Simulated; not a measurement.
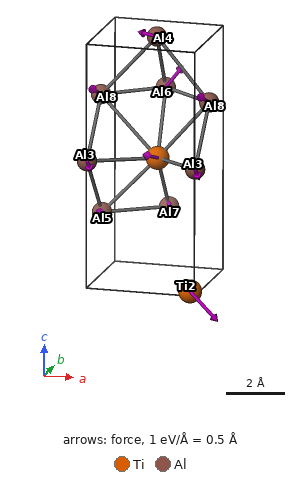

Starting geometry of crystalline TiAl₃ (set up in P1) with the computed forces as purple arrows. A ball-and-stick model of the cell of the calculation, seen slightly off an axis.

Case: all atoms moved at random, sigma 0.1 Å for each component, cell strained at random, sigma 0.01; relaxed back.

These are results of DFT PBE, scalar-relativistic, plane waves, PAW, not measurements. Settings: plane-wave cutoff 420 eV; k-point mesh 10 × 10 × 4; occupations gaussian; smearing width 0.15 eV; no spin polarisation; cell and atoms relaxed; force threshold 0.01 eV/Å; at most 80 steps.

**What follows when this structure is relaxed?**

It isn't relaxed: the largest force vector, on a Ti atom, is 3.15 eV/Å. The atoms end up moving mostly along the starting forces (cosine between the two patterns 0.89). Over 4 accepted moves (5 points after the start) the energy falls by 173 meV per atom. The largest force component goes from 2.4 to 0.0012 eV/Å. The pressure goes from 1.24 to −0.05 GPa. At 1 point the geometry stayed and the basis and grid were re-selected for the new cell (energy shift of 0.1 meV per atom at most each time). The largest moves relative to the cell, 0.24 Å, are those of Ti and Al atoms. By element the largest moves are Al 0.24 Å, Ti 0.24 Å. The drawn cell changes as follows: a 3.903 → 3.846 Å (−1.5 %), b 3.853 → 3.845 Å (−0.2 %), c 8.748 → 8.627 Å (−1.4 %), α 89.8° → 90.0°, β 90.3° → 90.0°, γ 90.9° → 90.0°; the volume changes by −3.0 %. Among the contacts that change: Al–Ti 3.233 → 2.889 Å, Al–Ti 3.041 → 2.719 Å, Al–Al 3.026 → 2.719 Å, Al–Ti 3.182 → 2.889 Å. The space group (tolerance 0.01 Å) goes from P1 (No. 1) to I4/mmm (No. 139). Cost: 2.7 min on 2 threads of Intel(R) Xeon(R) Platinum 8375C CPU @ 2.90GHz (Ice Lake) (shared host), peak memory 0.93 GiB.
